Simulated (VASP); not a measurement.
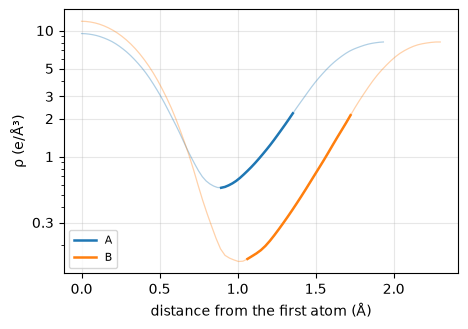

The picture shows: NaCoO$_{2}$. Valence charge density (pseudo) along straight lines between neighbouring atoms. Thin, pale parts lie inside the atomic spheres.

Space group R-3m; a cell that goes back to a database of computed crystals (as listed there, or changed since), not necessarily the ambient phase; computed pressure about 7 GPa in this cell; spin-polarised.

All numbers below come from VASP 6.6.1, Kohn-Sham DFT of a periodic cell, PBE, VASP PAW PBE potentials, recommended.

Core electrons are frozen (PAW), and the valence fields are smoothed inside the atomic spheres.

Which curve belongs to which contact (Co–O and Na–O)? The first atom named is at distance zero.

Curve A: Co–O (1.93 Å): ρ is about 0.61 e/Å³ halfway. Curve B: Na–O (2.30 Å): ρ at the midpoint is about 0.18 e/Å³.

Cost: the PBE single point behind this (4 atoms in its input) took 8.1 min of wall time on one MPI rank of Intel Xeon Platinum 8559C (Emerald Rapids). Launch command: `mpirun -np 1 vasp_std > vasp.out`. The host was shared with other jobs, which can slow a run.
